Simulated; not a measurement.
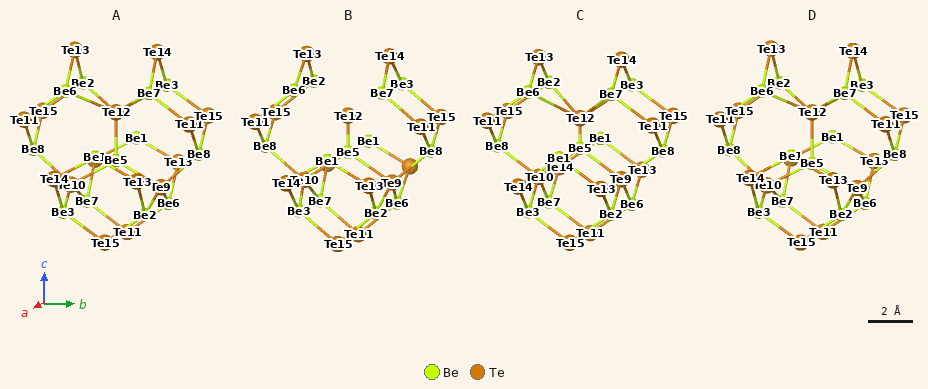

4 geometries from one relaxation of a defect cell of composition Be$_{8}$Te$_{7}$ (cell charge +2) (started half-way along a vacancy jump, in the symmetry of that start), in shuffled order. Style: ball-and-stick. Shown: the atoms within 5.0 Å of the atom that moves most (axes of the conventional cell (2 times the calculation's cell)), slightly off an axis. Lengths and directions refer to the drawn axes.

Method: DFT PBEsol, scalar-relativistic, plane waves, PAW. Settings: plane-wave cutoff 420 eV; k-point mesh 4 × 4 × 4; occupations gaussian; smearing width 0.05 eV; no spin polarisation; atoms relaxed in a fixed cell; force threshold 0.02 eV/Å; at most 60 steps.

Put them in the order of the run, from the start to the converged end.

C, B, A, D. They are steps 0, 1, 3, 7, at +13.528 eV per cell of the calculation, +3.850 eV per cell of the calculation, +86.3 meV per cell of the calculation relative to the last. After 7 geometry steps the energy has fallen by 13.528 eV per cell of the calculation. Largest force component: 47 eV/Å at the start, 0.0019 eV/Å at the end. Be5 moves most: 0.72 Å along −c. Largest moves by element: Be 0.72 Å, Te 0.44 Å. The lattice vectors keep their values. Near-neighbour distances that change, for instance: Be5–Te12 1.401 → 2.391 Å, Te10–Te12 3.433 → 4.097 Å, Te11–Te15 3.964 → 3.598 Å, Be2–Te12 3.134 → 2.839 Å. Among the angles between lasting bonds that change: Be3–Te10–Be7 109.5° → 132.8°, Te9–Be5–Te10 109.5° → 126.6°, Te13–Be1–Te14 109.5° → 123.2°.

Limits of the set-up: the periodic images lie only 7.9 Å apart, so the values are limited by the cell's size; the cell is charged, on a uniform background, and energies carry no finite-size correction.

Cost: the PBEsol relaxation behind this (15 atoms in its input) needed 59 s of wall time on 4 threads of Intel Xeon 6975P-C (Granite Rapids), with a peak memory of 1.1 GiB. Command: `dft run input.yaml --threads 4 --pin off --max-ram 9216MiB --backend cpu --events-out ev --progress --plain --runs-dir out`. The host was shared, and the program was a development build.
